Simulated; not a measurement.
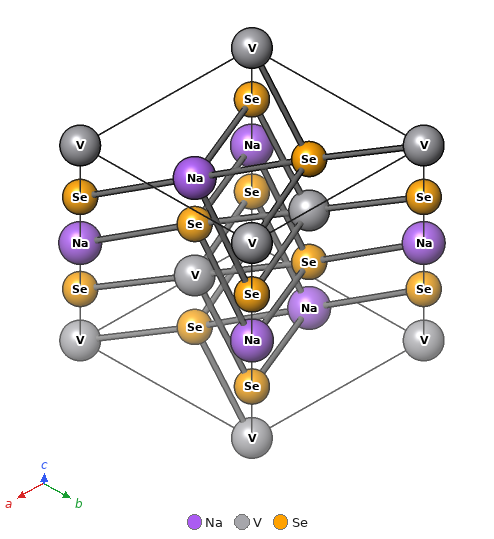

The figure gives a ball-and-stick picture of the atoms, viewed along [111]. One conventional unit cell is outlined, and atoms on its boundary appear in each equivalent place.

The cell measures a = 3.81 Å, b = 3.81 Å, c = 20.58 Å, α = 90.00°, β = 90.00°, γ = 120.00°.

The bonds drawn are Na–Se up to 3.72 Å, Se–V up to 3.31 Å (cut-off distances).

The composition is NaVSe₂.

**To which lattice type does it belong?**

Rhombohedral (trigonal R) lattice; the crystal system is trigonal.

**What kind of network do the bonds form?**

With all bonds counted the structure is a three-dimensional framework. Leaving out the bonds to Na, what remains is VSe2 layers parallel to (001).

Origin of the cell: a structure listed in the Materials Project. The cell was then strained or its atoms displaced on purpose. The program was used for an electronic-structure calculation on it.

At this level of theory the run's own cell isn't at rest (stretched, at -4 GPa), so its distances can differ from those at equilibrium, the more so the softer the solid.

Run time: a run of the calculation behind this (4 atoms in its input) took 6.2 s on 2 threads of Arm Neoverse V2, with a peak memory of 0.49 GiB. Command: `dft run input.yaml --threads 2 --pin off --max-ram 6144MiB --backend cpu --events-out ev --progress --plain --runs-dir out`. The host was shared, so the time is rough. The program was a development build.
